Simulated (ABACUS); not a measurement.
# A series of single points on Cs

System: Cs (Im-3m, 1 atom in the cell).
Method: Kohn-Sham DFT of a periodic cell, PBE, PseudoDojo NC SR 0.4.1 PBE standard, no spin polarisation (ABACUS 3.10.1).

The 7 runs differ only in the geometry, by an even scaling of the cell at fixed fractional positions. The structure derives from a Materials Project entry.

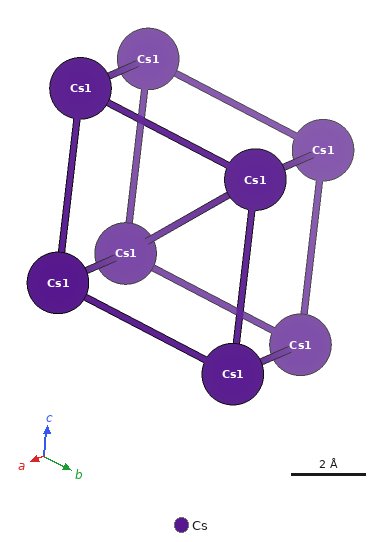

Figure 1. The structure of run 4 (ball-and-stick view of the cell of the calculation, seen slightly off an axis; atoms are numbered from 1 in the order of the input).

**Input file of run 4**
```
INPUT_PARAMETERS
suffix              Cs
calculation         scf
basis_type          lcao
pseudo_dir          ./
orbital_dir         ./
symmetry            1
dft_functional      pbe
ecutwfc             100
pseudo_rcut         10
nspin               1
nbands              9
ks_solver           genelpa
smearing_method     fd
smearing_sigma      0.00367493
scf_thr             1e-07
scf_nmax            100
mixing_type         broyden
mixing_beta         0.7
cal_force           1
cal_stress          1
out_mul             1
```

**File STRU of run 4**
```
ATOMIC_SPECIES
Cs 132.9055 Cs.upf

NUMERICAL_ORBITAL
Cs_confined-atom_10au_3s2p2d.orb

LATTICE_CONSTANT
1.8897261246

LATTICE_VECTORS
-3.1284650614 3.1284650614 3.1284650614
3.1284650614 -3.1284650614 3.1284650614
3.1284650614 3.1284650614 -3.1284650614

ATOMIC_POSITIONS
Direct

Cs
0.0
1
0.0000000000 0.0000000000 0.0000000000 1 1 1
```

**File KPT of run 4**
```
K_POINTS
0
Gamma
6 6 6 0 0 0
```

Command:
```bash
OMP_NUM_THREADS=1 mpirun -np 4 abacus > log
```

Run 3 differs from it as follows:
```diff
--3.1284650614 3.1284650614 3.1284650614
-3.1284650614 -3.1284650614 3.1284650614
-3.1284650614 3.1284650614 -3.1284650614
+-3.1074680189 3.1074680189 3.1074680189
+3.1074680189 -3.1074680189 3.1074680189
+3.1074680189 3.1074680189 -3.1074680189
```

**Results, with one run withheld**

| run | volume per atom (Å³) | free energy per atom, from the lowest run given (meV) | pressure (GPa) |
| --- | --- | --- | --- |
| 1 | 115.128 | 0.00 | −0.25 |
| 2 | 117.578 | 4.27 | −0.31 |
| 3 | 120.027 | ? | ? |
| 4 | 122.477 | 15.02 | −0.39 |
| 5 | 124.926 | 21.36 | −0.43 |
| 6 | 127.376 | 28.28 | −0.47 |
| 7 | 129.825 | 35.65 | −0.50 |

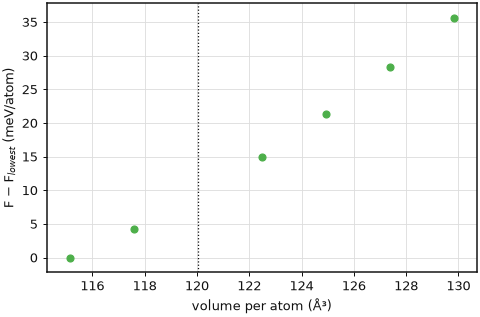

Figure 2. Free energy per atom of the runs given; the dotted line marks run 3.

Estimate the energy of run 3 from the others.

A cubic polynomial in V^(−2/3) (the Birch–Murnaghan form), fitted to the 6 runs given, misses them by at most 0.01 meV per atom. With x = V^(−2/3) − 0.04050 Å⁻², it reads F = 15.558 − 11318 x + 1.4022e+06 x² − 1.8632e+06 x³ (meV per atom). At run 3 it gives 9.30 meV per atom, and the run itself gives 9.31. The slope of the fit gives a pressure −dF/dV of −0.35 GPa there, and the run prints −0.35 GPa. The fit has no minimum inside this range.

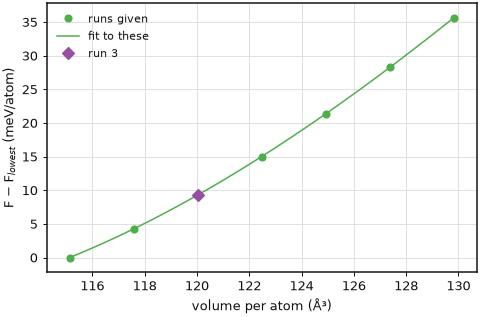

Figure 3. The fit and the withheld run.

**Some lines of the output (run 3)**
```
[...]
                             Volume (A^3) = 120.027
 E_Fermi        0.1667053132         2.2681421459
 E_Fermi        0.1647293108         2.2412572546
 E_Fermi        0.1638280645         2.2289951689
 E_Fermi        0.1629922929         2.2176239140
 E_Fermi        0.1629850324         2.2175251292
 E_Fermi        0.1629849862         2.2175245001
 E_Fermi        0.1629858259         2.2175359257
 E_KS(sigma->0) -46.7465110669       -636.0189121300
 E_Fermi        0.1629855854         2.2175326527
 final etot is -636.02810542 eV
 EFERMI = 2.2175326527 eV
 TOTAL-PRESSURE: -3.525287 KBAR
 !FINAL_ETOT_IS -636.0281054208242040 eV
```

Notes: Points of doubt noted for this run: home made orbitals.

Wall time of the runs: PBE equation of state (6 runs), 3 to 4.4 s each; PBE single point, 4.3 s. They ran on 4 MPI ranks of Intel Xeon at 2.6 GHz (Ice Lake). This isn't a like-for-like benchmark. The hosts were shared, so the times are rough.
